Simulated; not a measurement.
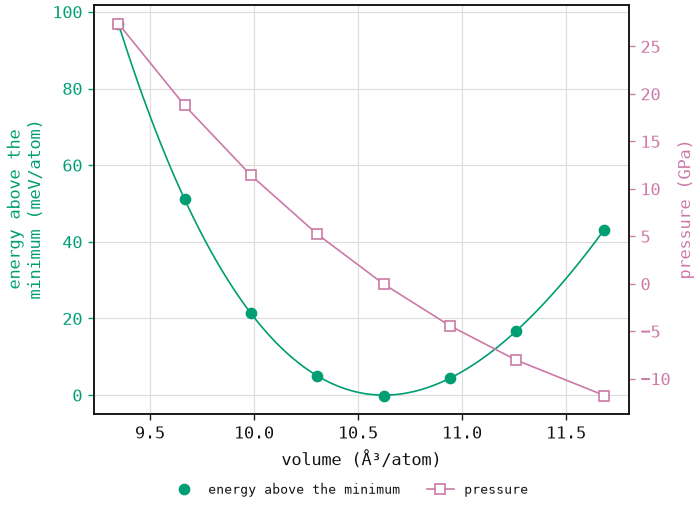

The plot gives the computed energy above the minimum and pressure against volume for LiNbO₃, space group R-3c (No. 167).

Starting cell:
```
CELL_PARAMETERS angstrom
2.59245 1.49675 4.56263
-2.59245 1.49675 4.56263
0.00000 -2.99351 4.56263
ATOMIC_POSITIONS crystal
Li 0.25000 0.25000 0.25000
Li 0.75000 0.75000 0.75000
Nb 0.00000 0.00000 0.00000
Nb 0.50000 0.50000 0.50000
O 0.12844 0.37156 0.75000
O 0.75000 0.12844 0.37156
O 0.37156 0.75000 0.12844
O 0.25000 0.87156 0.62844
O 0.87156 0.62844 0.25000
O 0.62844 0.25000 0.87156
```

Calculation: third-order Birch-Murnaghan fit to density functional energies at scaled volumes of the given relaxed cell, shape and atoms relaxed at each volume; energies count from the fitted minimum; plane waves with PAW datasets, Γ-centred k mesh. Level: r2SCAN, no spin polarisation.

- wave cutoff: 500 eV
- k mesh: 6×6×6
- occupations: Gaussian
- smearing width: 0.02 eV

Question: What equilibrium volume and bulk modulus follow from the curve?

Answer: A third-order Birch–Murnaghan fit gives V0 = 10.62 Å³/atom, B0 = 158 GPa and B′ = 4.9.

Question: Read off the course of the pressure.

Answer: It falls from 27.41 GPa at volume 9.348 Å³/atom to −11.77 GPa at 11.685 Å³/atom, and changes sign near 10.62 Å³/atom.

Wall times with 10 atoms in the input, where recorded: r2SCAN fixed-volume relaxation (7 runs), 36 to 63 s each; r2SCAN cell relaxation, 59 s. They ran on 2 threads of Arm Neoverse V1 or Intel Xeon Platinum 8259CL (Skylake/Cascade Lake). Each time covers all that its run computed. The hosts were shared, and the program was a development build.
